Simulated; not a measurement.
**Run report: Sn4O, geometry relaxation (part 2 of 2)**

The same run, continued: Sn4O (slab, 5 atoms in the cell); DFT PBEsol, scalar-relativistic, plane waves, PAW, no spin polarisation; cutoff 420 eV, 9×9×1 k-mesh, Gaussian smearing of 0.1 eV. The structure derives from an entry of the Crystallography Open Database. The input holds or restrains some coordinates. It belongs to a series of runs on one base structure; here: O put at a hollow Sn-Sn-Sn site.

Geometry of the input (Å; fractional positions):
```
3.4135  0.0000  0.0000
0.3483  3.3957  0.0000
0.0000  0.0000  25.8617
Sn 0.5000  0.5000  0.3287
Sn 0.0000  0.0000  0.4171
Sn 0.5000  0.5000  0.5112
Sn 0.0000  0.0000  0.5944
O  0.3333  0.3333  0.6400
```

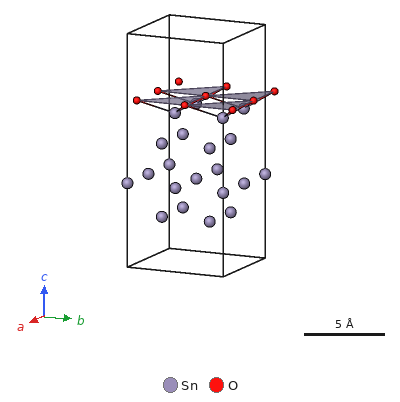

**Figure 1.** The geometry at step 2 of the log (polyhedral view of the 2 × 2 repeat of the cell, with the vacuum cut short, seen slightly off an axis; polyhedra are completed across the faces of the cell).

## The program's output, continued
```
relax step   3: F+E_penalty+E_count = -24358.27370848 eV  Δ(F+E_penalty+E_count) = -1.636e-1 eV  max|allowed force component| = 1.757e-1 eV/Å  Δτ_max = 0.1936 Å  (5 SCF iters, dr2 threshold 4.31e-5 eV, accepted)
efield: sawtooth ramp at fractional position 0.9644 (handed on by an earlier solve), width 0.0400; the density the first Hamiltonian is built on has a dipole p = -0.050 e·Å; the dipole correction subtracts the counter field D = -3.05e-2 V/Å, which shifts the + side's vacuum level by +0.79 eV against the − side's; the planar-averaged density in the ramp window peaks in size at 1.4e-6 e/Å³
preconditioner: auto → LDOS  [insulator: Δε(μ)=0.111 eV  Ē_g=18.349 eV  σ=0.100 eV  W_gap=0.51  n_scr=52 (ndim 8)  ℏωp=16.9 eV  f_vac=0.568  D(μ)=2.76/eV (n_scr^D=10)  ε∞_Penn≈1.8  β→1.0]
SCF 4 converged in 6 iterations: F = -24358.284505 eV  dr2 = 4.20e-7
  Residual-converged pass: ⟨swp⟩=1.0  Hψ=1050  notcnv=0  max |occ|·‖R‖ = 7.1e-9 eV (tolerance 1.0e-8 eV)  dr2=4.20e-7  dr2_onsite=2.53e-8  max |Δocc| = 6.2e-11
relax step   4: F+E_penalty+E_count = -24358.28450542 eV  Δ(F+E_penalty+E_count) = -1.080e-2 eV  max|allowed force component| = 7.180e-2 eV/Å  Δτ_max = 0.0708 Å  (6 SCF iters, dr2 threshold 1.93e-6 eV, accepted)
efield: sawtooth ramp at fractional position 0.9644 (handed on by an earlier solve), width 0.0400; the density the first Hamiltonian is built on has a dipole p = -0.039 e·Å; the dipole correction subtracts the counter field D = -2.34e-2 V/Å, which shifts the + side's vacuum level by +0.60 eV against the − side's; the planar-averaged density in the ramp window peaks in size at 1.2e-6 e/Å³
preconditioner: auto → LDOS  [insulator: Δε(μ)=0.141 eV  Ē_g=18.345 eV  σ=0.100 eV  W_gap=0.61  n_scr=52 (ndim 8)  ℏωp=16.9 eV  f_vac=0.568  D(μ)=2.36/eV (n_scr^D=8)  ε∞_Penn≈1.8  β→1.0]
SCF 5 converged in 7 iterations: F = -24358.290993 eV  dr2 = 3.37e-8
relax step   5: F+E_penalty+E_count = -24358.29099274 eV  Δ(F+E_penalty+E_count) = -6.487e-3 eV  max|allowed force component| = 4.953e-2 eV/Å  Δτ_max = 0.1289 Å  (7 SCF iters, accepted)
efield: sawtooth ramp at fractional position 0.9644 (handed on by an earlier solve), width 0.0400; the density the first Hamiltonian is built on has a dipole p = -0.029 e·Å; the dipole correction subtracts the counter field D = -1.77e-2 V/Å, which shifts the + side's vacuum level by +0.46 eV against the − side's; the planar-averaged density in the ramp window peaks in size at 9.8e-7 e/Å³
preconditioner: auto → LDOS  [metal: Δε(μ)=0.029 eV  Ē_g=18.360 eV  σ=0.100 eV  W_gap=0.16  n_scr=52 (ndim 8)  ℏωp=16.9 eV  f_vac=0.570  D(μ)=2.01/eV (n_scr^D=8)  β→1.0]
SCF 6 converged in 10 iterations: F = -24358.296810 eV  dr2 = 6.88e-11
relax step   6: F+E_penalty+E_count = -24358.29680950 eV  Δ(F+E_penalty+E_count) = -5.817e-3 eV  max|allowed force component| = 5.715e-2 eV/Å  Δτ_max = 0.1934 Å  (10 SCF iters, accepted)
efield: sawtooth ramp at fractional position 0.9644 (handed on by an earlier solve), width 0.0400; the density the first Hamiltonian is built on has a dipole p = -0.021 e·Å; the dipole correction subtracts the counter field D = -1.29e-2 V/Å, which shifts the + side's vacuum level by +0.33 eV against the − side's; the planar-averaged density in the ramp window peaks in size at 1.2e-6 e/Å³
preconditioner: auto → LDOS  [insulator: Δε(μ)=0.147 eV  Ē_g=18.368 eV  σ=0.100 eV  W_gap=0.64  n_scr=52 (ndim 8)  ℏωp=16.9 eV  f_vac=0.569  D(μ)=1.16/eV (n_scr^D=6)  ε∞_Penn≈1.8  β→1.0]
SCF 7 converged in 8 iterations: F = -24358.301143 eV  dr2 = 4.00e-9
relax step   7: F+E_penalty+E_count = -24358.30114254 eV  Δ(F+E_penalty+E_count) = -4.333e-3 eV  max|allowed force component| = 3.166e-2 eV/Å  Δτ_max = 0.1958 Å  (8 SCF iters, dr2 threshold 1.55e-6 eV, accepted)
efield: sawtooth ramp at fractional position 0.9644 (handed on by an earlier solve), width 0.0400; the density the first Hamiltonian is built on has a dipole p = -0.015 e·Å; the dipole correction subtracts the counter field D = -8.93e-3 V/Å, which shifts the + side's vacuum level by +0.23 eV against the − side's; the planar-averaged density in the ramp window peaks in size at 1.2e-6 e/Å³
preconditioner: auto → LDOS  [insulator: Δε(μ)=0.139 eV  Ē_g=18.376 eV  σ=0.100 eV  W_gap=0.65  n_scr=52 (ndim 8)  ℏωp=16.9 eV  f_vac=0.570  D(μ)=1.15/eV (n_scr^D=6)  ε∞_Penn≈1.8  β→1.0]
SCF 8 converged in 9 iterations: F = -24358.301784 eV  dr2 = 1.60e-10
relax step   8: F+E_penalty+E_count = -24358.30178413 eV  Δ(F+E_penalty+E_count) = -6.416e-4 eV  max|allowed force component| = 2.522e-2 eV/Å  Δτ_max = 0.1258 Å  (9 SCF iters, accepted)
SCF iter   1: F=—  HF=-24358.304654 eV  |F-HF|=—  |Δ(HF+E_count)|=         —  Δρ=1.51e-3  dr2=8.38e-3  ethr=9.83e-5  p=-0.012 e·Å  D=-7.46e-3 V/Å  ΔV_dip=0.19 eV  dr2_dipole=6.88e-4  V_vac-E_F(+/−)=4.30/4.11 eV  ⟨swp⟩=4.0  Hψ=2514  notcnv=0  defer=43
efield: sawtooth ramp at fractional position 0.9644 (handed on by an earlier solve), width 0.0400; the density the first Hamiltonian is built on has a dipole p = -0.012 e·Å; the dipole correction subtracts the counter field D = -7.46e-3 V/Å, which shifts the + side's vacuum level by +0.19 eV against the − side's; the planar-averaged density in the ramp window peaks in size at 1.2e-6 e/Å³
preconditioner: auto → LDOS  [insulator: Δε(μ)=0.149 eV  Ē_g=18.367 eV  σ=0.100 eV  W_gap=0.67  n_scr=52 (ndim 8)  ℏωp=16.9 eV  f_vac=0.569  D(μ)=1.18/eV (n_scr^D=6)  ε∞_Penn≈1.8  β→1.0]
SCF iter   2: F=—  HF=-24358.303385 eV  |F-HF|=—  |Δ(HF+E_count)|=   1.27e-3  Δρ=8.86e-4  dr2=5.73e-3  ethr=1.35e-5  p=-0.019 e·Å  D=-1.15e-2 V/Å  ΔV_dip=0.30 eV  dr2_dipole=8.86e-4  V_vac-E_F(+/−)=4.39/4.09 eV  ⟨swp⟩=2.0  Hψ=1929  notcnv=0  defer=43
SCF iter   3: F=—  HF=-24358.302272 eV  |F-HF|=—  |Δ(HF+E_count)|=   1.11e-3  Δρ=2.16e-4  dr2=3.49e-4  ethr=9.24e-6  p=-0.015 e·Å  D=-8.96e-3 V/Å  ΔV_dip=0.23 eV  dr2_dipole=2.51e-5  V_vac-E_F(+/−)=4.33/4.10 eV  ⟨swp⟩=2.0  Hψ=1687  notcnv=0  defer=43
SCF iter   4: F=—  HF=-24358.302209 eV  |F-HF|=—  |Δ(HF+E_count)|=   6.37e-5  Δρ=5.09e-5  dr2=1.86e-5  ethr=5.63e-7  p=-0.016 e·Å  D=-9.43e-3 V/Å  ΔV_dip=0.24 eV  dr2_dipole=1.29e-7  V_vac-E_F(+/−)=4.34/4.10 eV  ⟨swp⟩=2.0  Hψ=1682  notcnv=0  defer=43
SCF iter   5: F=—  HF=-24358.302219 eV  |F-HF|=—  |Δ(HF+E_count)|=   1.07e-5  Δρ=1.23e-5  dr2=5.64e-7  ethr=2.99e-8  p=-0.016 e·Å  D=-9.37e-3 V/Å  ΔV_dip=0.24 eV  dr2_dipole=1.10e-7  V_vac-E_F(+/−)=4.34/4.10 eV  ⟨swp⟩=2.2  Hψ=1693  notcnv=0  defer=43
iter 6 did not close the SCF: its close was put off until two iterations running show no level that it waits for move by more than its bar (scf_convergence_deferred on its scf_iter line)
SCF iter   6: F=-24358.302220 eV  HF=-24358.302220 eV  |F-HF|=1.35e-7  |Δ(HF+E_count)|=   3.14e-7  Δρ=3.84e-6  dr2=3.97e-8  ethr=1.61e-10  p=-0.016 e·Å  D=-9.36e-3 V/Å  ΔV_dip=0.24 eV  dr2_dipole=1.96e-9  V_vac-E_F(+/−)=4.34/4.10 eV  ⟨swp⟩=18.6  Hψ=8212  notcnv=0
iter 7 did not close the SCF: its close was put off until two iterations running show no level that it waits for move by more than its bar (scf_convergence_deferred on its scf_iter line)
SCF iter   7: F=-24358.302220 eV  HF=-24358.302220 eV  |F-HF|=1.04e-8  |Δ(HF+E_count)|=   1.34e-7  Δρ=9.96e-7  dr2=6.34e-9  ethr=6.40e-11  p=-0.015 e·Å  D=-9.35e-3 V/Å  ΔV_dip=0.24 eV  dr2_dipole=7.78e-10  V_vac-E_F(+/−)=4.34/4.10 eV  ⟨swp⟩=9.3  Hψ=6660  notcnv=0
SCF iter   8: F=-24358.302220 eV  HF=-24358.302220 eV  |F-HF|=1.63e-9  |Δ(HF+E_count)|=   1.38e-8  Δρ=3.00e-7  dr2=2.23e-10  ethr=1.02e-11  p=-0.015 e·Å  D=-9.35e-3 V/Å  ΔV_dip=0.24 eV  dr2_dipole=1.54e-12  V_vac-E_F(+/−)=4.34/4.10 eV  ⟨swp⟩=8.1  Hψ=6011  notcnv=0
SCF 9 converged in 8 iterations: F = -24358.302220 eV  dr2 = 2.23e-10
relax step   9: F+E_penalty+E_count = -24358.30221983 eV  Δ(F+E_penalty+E_count) = -4.357e-4 eV  max|allowed force component| = 1.193e-2 eV/Å  Δτ_max = 0.0475 Å  (8 SCF iters, accepted)
SCF converged after 8 iterations
Free energy (F): -24358.302220 eV
Harris-Foulkes:  -24358.302220 eV  (|F-HF|=1.63e-9)
Internal energy: -24358.296079 eV  (E = F + TS)
E sigma→0 (E₀):  -24358.299149 eV
Entropy (-TS):   -0.006141 eV (-1.228 meV/atom)
Fermi energy:    1.469186 eV
Dipole field:    D = -0.009350 V/Å  (p = -0.015489 e·Å, saw-weighted, corrected)
Work function:   Φ+ = 4.3408 eV   Φ− = 4.0991 eV
Levels:          The Fermi level and band energies are counted from a zero that moves with the ramp; work functions are not
--- Per-component energies (eV) ---
  E_band       = -889.345042
  E_kinetic    = 916.043019
  E_local      = -53314.903089  (includes V_loc(G=0)·N_el)
  E_nonlocal   = -75.252990
  E_hartree    = 26753.396117
  E_xc         = -1589.596222
  E_vxc        = -479.926641  (∫ρ·V_xc dr)
  E_paw        = -16404.917561  (= ΣΔE_a)
  E_vpaw       = -1442.053763  (= ΣTr[D̂ρ^β])
  E_aug_tail   = 0.002322  (compensation charges beyond the density's cutoff)
  E_efield     = 0.000072  (sawtooth field / dipole correction)
  E_vefield    = -0.046596  (∫n·V_field dr)
  E_ewald      = 19355.757605
  E_core_change = 1.174647  (= ΣΔE_core)
  E_smearing   = -0.006141  (= −TS)
  E_closure    = 0.000000  (closes the sum)
  Σ components = -24358.302220   (vs F -24358.302220, Δ=0.00e0)
--- Forces (eV/Å), atoms counted from 1 ---
  atom   1  Sn    -0.02163455    -0.01952876     0.24215575
  atom   2  Sn     0.01853918     0.01673468    -0.24693446
  atom   3  Sn     0.00369913     0.00333908     0.00126574
  atom   4  Sn     0.00878288     0.00792800    -0.00841714
  atom   5  O     -0.00938357    -0.00847023     0.01192986
  max |Σ_I F_I| component: 3.07e-6 eV/Å
--- Band table (eV; the first three rows and the last of 25) ---
  k-point 0: bands = ["-20.1777", "-20.0855", "-20.0396", "-20.0361", "-20.0308", "-20.0203", "-20.0062", "-19.9941", "-19.9931", "-19.9726", "-19.9652", "-19.9571", "-19.9160", "-19.8958", "-19.8916", "-19.8880", "-19.8817", "-19.8642", "-19.8543", "-19.8349", "-16.8755", "-9.1284", "-7.8059", "-5.7286", "-3.7187", "-2.5229", "-2.4313", "-2.0964", "-0.2160", "2.4899", "3.7012", "4.2331", "4.3768", "4.9921", "5.3377", "5.6364", "5.6952", "6.4719"]
  k-point 1: bands = ["-20.1675", "-20.0749", "-20.0327", "-20.0305", "-20.0261", "-20.0170", "-20.0050", "-19.9945", "-19.9867", "-19.9714", "-19.9650", "-19.9550", "-19.9163", "-19.9003", "-19.8989", "-19.8877", "-19.8836", "-19.8701", "-19.8584", "-19.8393", "-16.8354", "-8.9642", "-7.6596", "-5.6564", "-4.0949", "-2.6734", "-2.3005", "-1.5272", "-0.0712", "1.9013", "3.0494", "3.4073", "4.1852", "4.7546", "5.2451", "5.5248", "5.8660", "5.9967"]
  k-point 2: bands = ["-20.1469", "-20.0558", "-20.0300", "-20.0236", "-20.0142", "-20.0046", "-19.9984", "-19.9874", "-19.9834", "-19.9669", "-19.9577", "-19.9473", "-19.9154", "-19.9096", "-19.9030", "-19.8942", "-19.8898", "-19.8791", "-19.8664", "-19.8457", "-16.7302", "-8.4743", "-7.2467", "-5.6451", "-4.5445", "-2.4955", "-2.1862", "-0.7376", "-0.0821", "0.4148", "1.2941", "3.1860", "3.3738", "4.5856", "5.1417", "5.5464", "5.9860", "6.1731"]
  k-point 24: bands = ["-20.3087", "-20.0805", "-20.0737", "-20.0361", "-20.0255", "-20.0228", "-20.0108", "-19.9823", "-19.9513", "-19.9452", "-19.9277", "-19.9075", "-19.8998", "-19.8849", "-19.8719", "-19.8518", "-19.8485", "-19.8390", "-19.8307", "-19.7821", "-15.9100", "-5.4613", "-4.5290", "-3.8925", "-3.6885", "-3.4100", "-2.1012", "-1.6192", "-1.3357", "-0.5626", "-0.0040", "0.1061", "1.5422", "1.7604", "2.7604", "3.0039", "3.5970", "4.2294"]
--- Relaxed structure (9 steps of the walk, 9 accepted, 0 SCFs on fresh bases) ---
  F+E_penalty+E_count = -24358.30221983 eV   max|allowed force component| = 1.193e-2 eV/Å
  atoms:
    - { symbol: Sn, position: [0.5, 0.5000000000000001, 0.3286709011] }
    - { symbol: Sn, position: [0.0, 0.0, 0.4171121904000001] }
    - { symbol: Sn, position: [0.577505388621851, 0.5775053886218511, 0.5120373062922814] }
    - { symbol: Sn, position: [0.08185547027460385, 0.08185547027460385, 0.6072604670139324] }
    - { symbol: O, position: [0.4906031403057257, 0.4906031403057258, 0.6208874054129058] }
```

## Trajectory as extended XYZ (Å, eV, eV/Å), 9 frames, from step=1 to step=9
```
5
Lattice="3.4135 0.0000 0.0000 0.3483 3.3957 0.0000 0.0000 0.0000 25.8617" Properties=species:S:1:pos:R:3:forces:R:3 step=1 energy=-24357.60233
Sn    1.8809    1.6978    8.5000    0.0605   0.0546   0.2156
Sn    0.0000    0.0000   10.7872   -0.0661  -0.0597  -0.0279
Sn    1.8809    1.6978   13.2194    0.0087   0.0079  -0.5784
Sn    0.0000    0.0000   15.3723    0.3012   0.2718   2.3251
O     1.2539    1.1319   16.5523   -0.3041  -0.2745  -1.9343
5
Lattice="3.4135 0.0000 0.0000 0.3483 3.3957 0.0000 0.0000 0.0000 25.8617" Properties=species:S:1:pos:R:3:forces:R:3 step=2 energy=-24358.11011
Sn    1.8809    1.6978    8.5000    0.0527   0.0475   0.2234
Sn    0.0000    0.0000   10.7872   -0.0467  -0.0421  -0.0480
Sn    1.8753    1.6928   13.1720   -0.0150  -0.0136  -0.3280
Sn   -0.0498   -0.0449   15.5554   -0.2079  -0.1877   0.8307
O     1.3116    1.1839   16.3869    0.2171   0.1960  -0.6806
5
Lattice="3.4135 0.0000 0.0000 0.3483 3.3957 0.0000 0.0000 0.0000 25.8617" Properties=species:S:1:pos:R:3:forces:R:3 step=3 energy=-24358.27371
Sn    1.8809    1.6978    8.5000    0.0204   0.0184   0.1935
Sn    0.0000    0.0000   10.7872   -0.0442  -0.0399  -0.2149
Sn    1.8549    1.6743   13.0695    0.0137   0.0123   0.0066
Sn   -0.0928   -0.0837   15.6577   -0.1652  -0.1492   0.0824
O     1.3667    1.2337   16.2082    0.1757   0.1586  -0.0698
5
Lattice="3.4135 0.0000 0.0000 0.3483 3.3957 0.0000 0.0000 0.0000 25.8617" Properties=species:S:1:pos:R:3:forces:R:3 step=4 energy=-24358.28450
Sn    1.8809    1.6978    8.5000    0.0099   0.0089   0.2056
Sn    0.0000    0.0000   10.7872   -0.0401  -0.0362  -0.2178
Sn    1.8783    1.6955   13.0868    0.0203   0.0183   0.0378
Sn   -0.0695   -0.0628   15.7084   -0.0618  -0.0558   0.0045
O     1.4185    1.2804   16.1961    0.0718   0.0648  -0.0304
5
Lattice="3.4135 0.0000 0.0000 0.3483 3.3957 0.0000 0.0000 0.0000 25.8617" Properties=species:S:1:pos:R:3:forces:R:3 step=5 energy=-24358.29099
Sn    1.8809    1.6978    8.5000   -0.0012  -0.0011   0.2230
Sn    0.0000    0.0000   10.7872   -0.0283  -0.0255  -0.2317
Sn    1.9375    1.7489   13.1121    0.0194   0.0175   0.0495
Sn   -0.0058   -0.0052   15.7183    0.0174   0.0157  -0.0409
O     1.5076    1.3608   16.1490   -0.0074  -0.0067   0.0001
5
Lattice="3.4135 0.0000 0.0000 0.3483 3.3957 0.0000 0.0000 0.0000 25.8617" Properties=species:S:1:pos:R:3:forces:R:3 step=6 energy=-24358.29681
Sn    1.8809    1.6978    8.5000   -0.0117  -0.0106   0.2219
Sn    0.0000    0.0000   10.7872   -0.0058  -0.0052  -0.2590
Sn    2.0354    1.8372   13.1494    0.0083   0.0075   0.0571
Sn    0.1066    0.0962   15.6900    0.0555   0.0501  -0.0392
O     1.6394    1.4799   16.0725   -0.0463  -0.0418   0.0191
5
Lattice="3.4135 0.0000 0.0000 0.3483 3.3957 0.0000 0.0000 0.0000 25.8617" Properties=species:S:1:pos:R:3:forces:R:3 step=7 energy=-24358.30114
Sn    1.8809    1.6978    8.5000   -0.0190  -0.0171   0.2486
Sn    0.0000    0.0000   10.7872    0.0060   0.0055  -0.2238
Sn    2.1374    1.9293   13.2517    0.0017   0.0015  -0.0235
Sn    0.2421    0.2185   15.7090    0.0317   0.0286  -0.0025
O     1.7842    1.6106   16.0559   -0.0204  -0.0185   0.0012
5
Lattice="3.4135 0.0000 0.0000 0.3483 3.3957 0.0000 0.0000 0.0000 25.8617" Properties=species:S:1:pos:R:3:forces:R:3 step=8 energy=-24358.30178
Sn    1.8809    1.6978    8.5000   -0.0228  -0.0206   0.2480
Sn    0.0000    0.0000   10.7872    0.0258   0.0233  -0.2657
Sn    2.1920    1.9787   13.2509   -0.0005  -0.0004   0.0053
Sn    0.3341    0.3016   15.6987    0.0069   0.0063  -0.0128
O     1.8762    1.6936   16.0336   -0.0095  -0.0085   0.0252
5
Lattice="3.4135 0.0000 0.0000 0.3483 3.3957 0.0000 0.0000 0.0000 25.8617" Properties=species:S:1:pos:R:3:forces:R:3 step=9 energy=-24358.30222
Sn    1.8809    1.6978    8.5000   -0.0216  -0.0195   0.2422
Sn    0.0000    0.0000   10.7872    0.0185   0.0167  -0.2469
Sn    2.1725    1.9610   13.2422    0.0037   0.0033   0.0013
Sn    0.3079    0.2780   15.7048    0.0088   0.0079  -0.0084
O     1.8456    1.6659   16.0572   -0.0094  -0.0085   0.0119
```

## Summary

- outcome: converged under the restraints of the input
- electrons treated: 62
- free energy: −24358.3022 eV
- work function, top face: 4.34 eV
- work function, bottom face: 4.10 eV
- Fermi energy: 1.469 eV
- gap on the k-point mesh: none (metallic)
- final volume: 299.77 Å³
- work function (upper face): 4.34 eV
- largest force (length of the vector) at the end, held atoms and coordinates included: 0.248 eV/Å
- hardware: 1 thread of Intel Xeon @ 2.50GHz (Skylake/Cascade Lake), 189 GiB of memory available, shared host
- wall time: 11 min
- peak memory: 0.59 GiB
